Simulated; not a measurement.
**Geometry relaxation, with input and output: Al$_{23}$InP$_{24}$ (charge −1) (part 4 of 4)**

The same run, continued: Al$_{23}$InP$_{24}$ (defect cell, 48 atoms in the cell, total charge −1); DFT PBE, scalar-relativistic, plane waves, PAW, spin-polarised; cutoff 420 eV, 2×2×2 k-mesh, Gaussian smearing of 0.01 eV, collinear spins. The structure derives from a Materials Project entry. It belongs to a series of runs on one base structure; here: In on a Al site (b), charge -1, atoms relaxed at the host's cell.

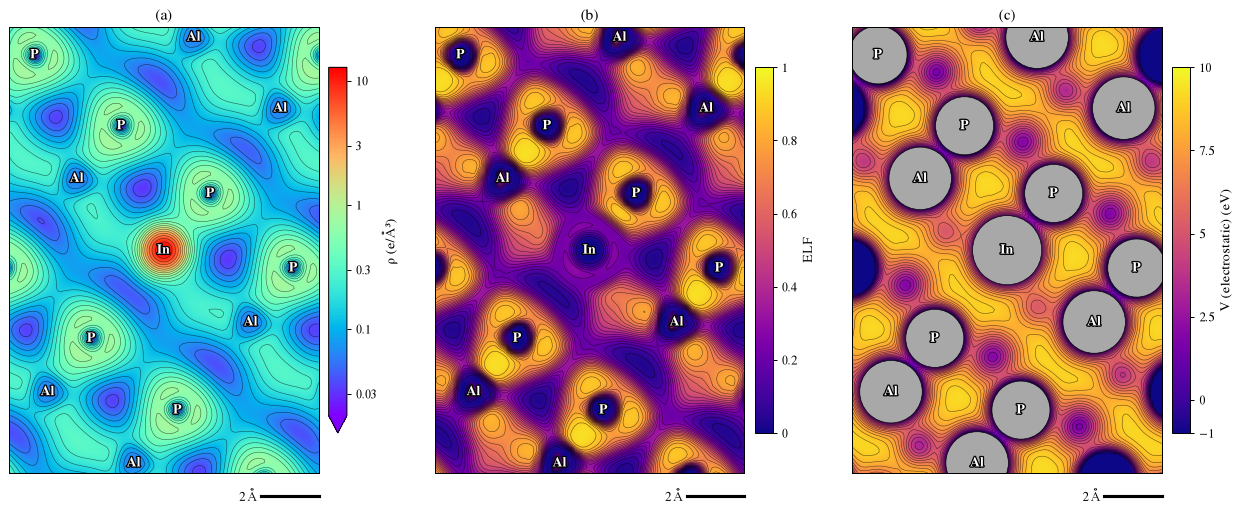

*(a) valence electron density; (b) ELF; (c) electrostatic potential (local pseudopotential plus Hartree) felt by an electron on the (011̄) plane of the calculation cell. Grey discs, where drawn, cover atomic cores.*

Atoms in the plane: In, Al and P. Al–P (2.39 Å): ρ is about 0.51 e/Å³ halfway; the ELF peaks at about 0.95 between the atoms, as expected for localised, shared-pair bonding. In–P (2.55 Å): ρ at the midpoint is about 0.45 e/Å³; the ELF is about 0.55 at the midpoint. Al–P (2.40 Å): the density is about 0.5 e/Å³ at the midpoint; the ELF peaks at about 0.95 between the atoms, which marks a covalent bond. Away from the nuclei the density in this plane falls to 0.03 e/Å³ at its lowest. Outside the cores the potential energy rises away from the atoms and is highest about 2.2 Å from the nearest atoms; outside the discs it spans about 10 eV, and its zero is arbitrary. The fields are those of the smooth PAW valence density.

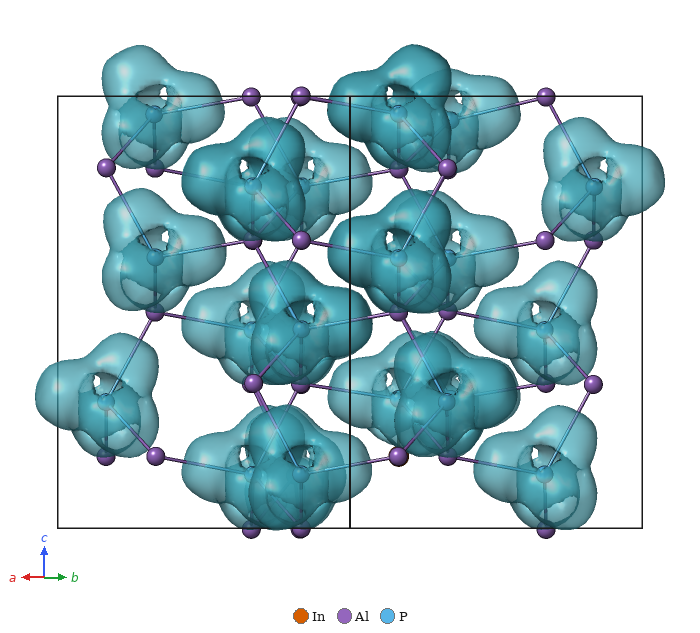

*Isosurface of the electron localisation function at 0.75 (cyan), seen along [110]. Only the valence region is drawn (cores and ρ < 0.01 e/Å³ removed). Sticks mark near contacts. The outline is the calculation cell.*

Values along some short contacts: Al–P (2.36 Å): the ELF peaks at about 0.95 between the atoms, which marks a shared electron pair. In–P (2.54 Å): the ELF is about 0.55 at the midpoint.

Time and hardware: a run of the PBE relaxation behind this (48 atoms in its input) took 2 min of wall time on 4 threads of Arm Neoverse V1, with a peak memory of 3 GiB. Command: `dft run input.yaml --threads 4 --pin off --max-ram 6144MiB --backend cpu --events-out ev --progress --plain --runs-dir out`. The machine was shared with other jobs. The program was a development build.
